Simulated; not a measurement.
The structure in question:

```
Ti
1.0
     2.79879    0.00000    0.00000
     0.00000    4.51529    0.00000
     0.00000    0.00000   24.12416
Ti
8
Direct
  0.50000 0.00000 0.31635
  0.00000 0.50000 0.36752
  0.50000 0.00000 0.42131
  0.50000 0.50000 0.47541
  0.00000 0.00000 0.52844
  0.50000 0.50000 0.58492
  0.50000 0.00000 0.63871
  0.00000 0.50000 0.68365
```

> What would you see if this were drawn?

The element is titanium. The cell holds eight atoms.

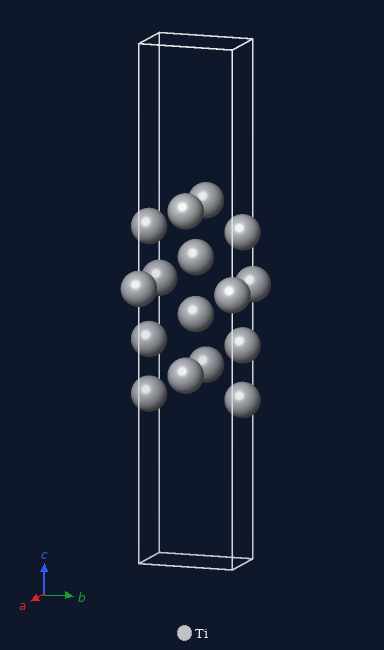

Crystal structure, spheres-only style, seen slightly off an axis. Thin lines show the simulation cell, with boundary atoms drawn in all their periodic places. Colours: titanium light grey.

It goes back to a structure based on an entry of the Materials Project, from which, or from its relaxed cell, a slab was cut. The atoms were relaxed in a fixed cell with the program, DFT PBEsol, scalar-relativistic, plane waves, PAW.

Cost: the PBEsol relaxation behind this (8 atoms in its input) took 3.5 min of wall time on one thread of Arm Neoverse V2, with a peak memory of 0.71 GiB. The host was shared with other jobs. The program was a development build.
